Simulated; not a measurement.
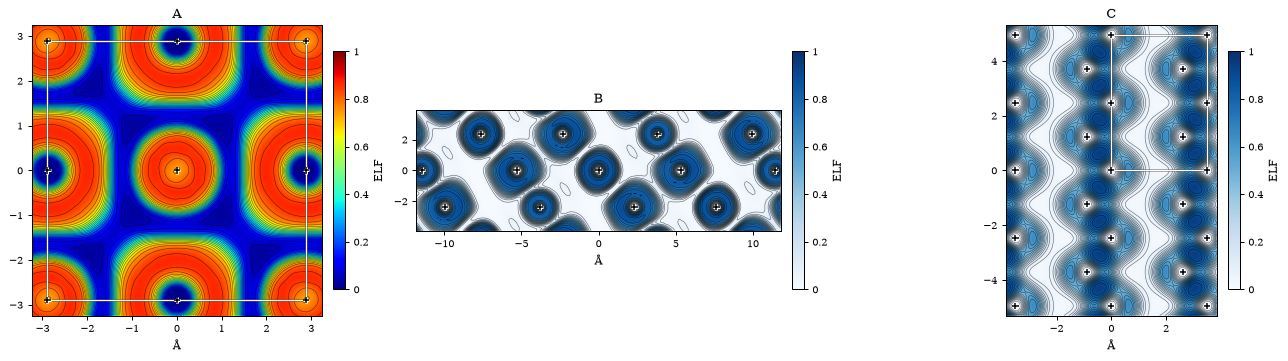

The ELF of 3 systems, each on a plane through atoms (crosses mark nuclei in the plane).

Level of theory: DFT, PBE, PAW with the program's default frozen-core files, scalar-relativistic.

System 1: CaS, the (100) plane of the conventional cell. Space group Fm-3m.

```
Ca S
1.0
     5.77923    0.00000    0.00000
     0.00000    5.77923    0.00000
     0.00000    0.00000    5.77923
Ca S
4 4
Direct
  0.00000 0.00000 0.00000
  0.50000 0.50000 0.00000
  0.50000 0.00000 0.50000
  0.00000 0.50000 0.50000
  0.50000 0.00000 0.00000
  0.00000 0.50000 0.00000
  0.00000 0.00000 0.50000
  0.50000 0.50000 0.50000
```

System 2: C, the (101) plane of the conventional cell. Space group Fd-3m; computed pressure about 30 GPa in this cell.

```
C
1.0
     3.49928    0.00000    0.00000
     0.00000    3.49928    0.00000
     0.00000    0.00000    3.49928
C
8
Direct
  0.50000 0.00000 0.00000
  0.00000 0.50000 0.00000
  0.00000 0.00000 0.50000
  0.50000 0.50000 0.50000
  0.75000 0.25000 0.25000
  0.25000 0.75000 0.25000
  0.25000 0.25000 0.75000
  0.75000 0.75000 0.75000
```

System 3: RbGdS2, the (110) plane of the conventional cell. Space group R-3m; spin-polarised.

```
CELL_PARAMETERS angstrom
4.11000 0.00000 0.00000
-2.05500 3.55936 0.00000
0.00000 0.00000 22.89999
ATOMIC_POSITIONS crystal
Rb 0.00000 0.00000 0.00000
Rb 0.66667 0.33333 0.33333
Rb 0.33333 0.66667 0.66667
Gd 0.33333 0.66667 0.16667
Gd 0.00000 0.00000 0.50000
Gd 0.66667 0.33333 0.83333
S 0.00000 0.00000 0.23200
S 0.66667 0.33333 0.56533
S 0.33333 0.66667 0.89867
S 0.66667 0.33333 0.10133
S 0.33333 0.66667 0.43467
S 0.00000 0.00000 0.76800
```

### Match each panel to its system.

Panel A is system 1, CaS: the plane holds Ca and S. Ca–S (2.89 Å): the ELF peaks at about 0.85 in the valence shell of S, 0.9 Å from its nucleus, and is about 0.30 at the midpoint; a largely ionic contact. Panel B is system 3, RbGdS2: the plane holds Rb, Gd and S. Gd–S (2.81 Å): the ELF peaks at about 0.85 in the valence shell of S, 0.8 Å from its nucleus, and drops to about 0.15 between the two atoms: no localised pair shows between them. Panel C is system 2, C: the plane holds C. C–C (1.52 Å): the ELF peaks at about 0.95 between the atoms (a covalent bond).

Time and hardware: 3 timed runs behind this (inputs of 2 to 4 atoms) needed 1.6 s to 2.5 min of wall time each, on one thread of Intel Xeon Platinum 8488C (Sapphire Rapids), where recorded. Launch command of the longest: `dft run input.yaml --threads 1 --pin off --max-ram 6144MiB --backend cpu --events-out ev --progress --plain --runs-dir out`. Some hosts were shared, and the program was a development build.
